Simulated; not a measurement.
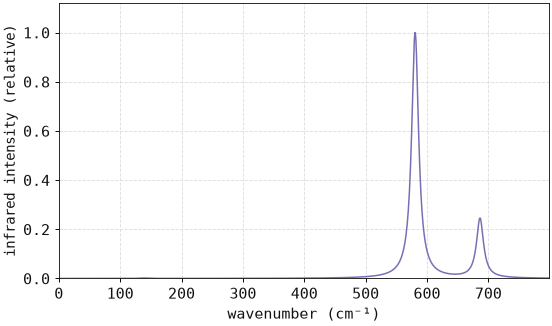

The figure shows the infrared spectrum of the zone-centre phonons for CuRhO₂, space group R-3m (No. 166). Lines are broadened by Lorentzians of 14 cm⁻¹ full width; the spectrum is scaled to its strongest line. These are zero-field (TO) frequencies; inactive modes don't show.

Starting cell:
```xyz
4
Lattice="1.5357 0.8866 5.6383 -1.5357 0.8866 5.6383 0.0000 -1.7732 5.6383" Properties=species:S:1:pos:R:3 pbc="T T T"
Cu    0.0000    0.0000    0.0000
Rh    0.0000    0.0000    8.4574
O     0.0000    0.0000   15.0939
O     0.0000    0.0000    1.8209
```

Calculation: perturbation theory at the zone centre of a relaxed insulator, optical modes (intensities summed over a level), dielectric tensors and Born charges, a negative frequency is imaginary, spin-unpolarised plane waves. Level: PBEsol.

```json
{"setting": "periodic directions", "value": "3"}
{"setting": "potentials", "value": "PAW"}
{"setting": "wave cutoff", "value": "420 eV"}
{"setting": "k mesh", "value": "8×8×8"}
```

Question: Which are the strongest infrared lines?

Answer: The strongest infrared line is at 580.6 cm⁻¹, followed by 686.4 (24 % of it).

Note: response not fully shown to be converged on the k mesh.

Time and hardware: the PBEsol phonon run behind this took 3.1 min of wall time on 2 threads of Arm Neoverse V2, with a peak memory of 1.1 GiB. The command was `dft run input.yaml --threads 2 --pin off --max-ram 2211MiB --backend cpu --events-out ev --progress --plain --runs-dir out`. The host was shared, so the time is rough. The program was a development build.
